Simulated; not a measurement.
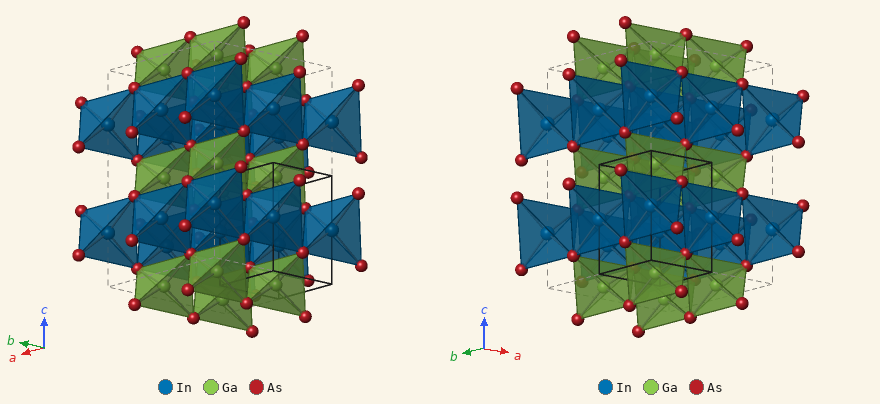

Polyhedra are drawn about Ga and In (bonds: As–Ga below 2.8 Å and As–In below 3 Å); other atoms are plain spheres. Two views of the same piece.

The compound is InGaAs2 (space group P-4m2, No. 115), taken as the input geometry of an electronic-structure calculation (not necessarily at equilibrium).

What figure surrounds each Ga or In atom, and what does it share with the other drawn polyhedra?

Ga: GaAs4 tetrahedron, sharing corners with twelve neighbours; In: InAs4 tetrahedron, sharing corners with twelve neighbours.

What is the connectivity of the polyhedra: isolated, groups, chains, layers or framework?

They form a three-dimensional framework of corner-sharing tetrahedra.

The PBE single point behind this (4 atoms in its input) took 20 s of wall time on one thread (processor not recorded). The program was a development build.
